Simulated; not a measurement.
The coordinates of a crystal:

```cif
data_structure
_symmetry_space_group_name_H-M 'P 1'
_symmetry_Int_Tables_number 1
_cell_length_a 5.5521
_cell_length_b 5.5521
_cell_length_c 5.3511
_cell_angle_alpha 90.000
_cell_angle_beta 90.000
_cell_angle_gamma 120.000
_cell_volume 142.85
loop_
_atom_site_label
_atom_site_type_symbol
_atom_site_fract_x
_atom_site_fract_y
_atom_site_fract_z
_atom_site_occupancy
Sr1 Sr 0.00000 0.00000 0.00000 1
Bi1 Bi 0.66667 0.33333 0.50000 1
Bi2 Bi 0.33333 0.66667 0.50000 1
O1 O 0.00000 0.37220 0.27640 1
O2 O 0.62780 0.62780 0.27640 1
O3 O 0.37220 0.00000 0.27640 1
O4 O 0.37220 0.37220 0.72360 1
O5 O 0.00000 0.62780 0.72360 1
O6 O 0.62780 0.00000 0.72360 1
```

### Summarise the structure in words.

It has the composition SrBi₂O₆. The structure has P-31m (No. 162) symmetry and a primitive hexagonal lattice. There are 9 atoms in the cell: 1 Sr, 2 Bi, 6 O. The polyhedra are BiO6 octahedra and SrO6 octahedra; they share corners and edges. Each Sr atom is coordinated by six O in an octahedral arrangement at 2.54 Å. Bi is coordinated by six O in a distorted octahedral arrangement at 2.12 Å. O bonds to two Bi and one Sr (2.12 Å to Bi, 2.54 Å to Sr). Not all metal-metal contacts are counted. With all bonds counted the structure is a three-dimensional framework. Leaving out the bonds to Sr, what remains is BiO3 layers parallel to (001).

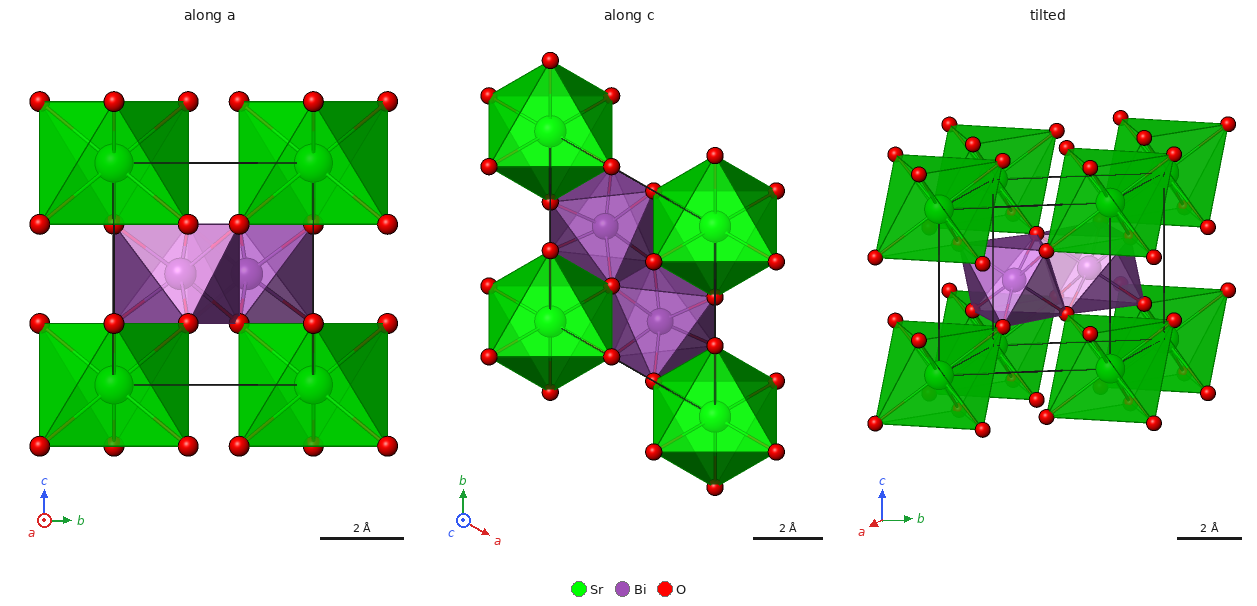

Drawn in the polyhedral manner and seen along the a axis, along the c axis and slightly off an axis. The conventional unit cell is outlined; an atom on or near a face, edge or corner is repeated at each equivalent position. Some neighbours outside the box are added.

What is drawn is a structure as deposited in the Crystallography Open Database, scaled to 100.6 % of the listed volume; it hasn't been relaxed. The program was used for an electronic-structure calculation on it.

At this level of theory the cell isn't at rest (compressed, at 4 GPa), so its distances can differ from those at equilibrium, the more so the softer the solid.

Run time: the run behind this (9 atoms in its input) took 82 s of wall time on one thread (processor not recorded). The program was a development build.
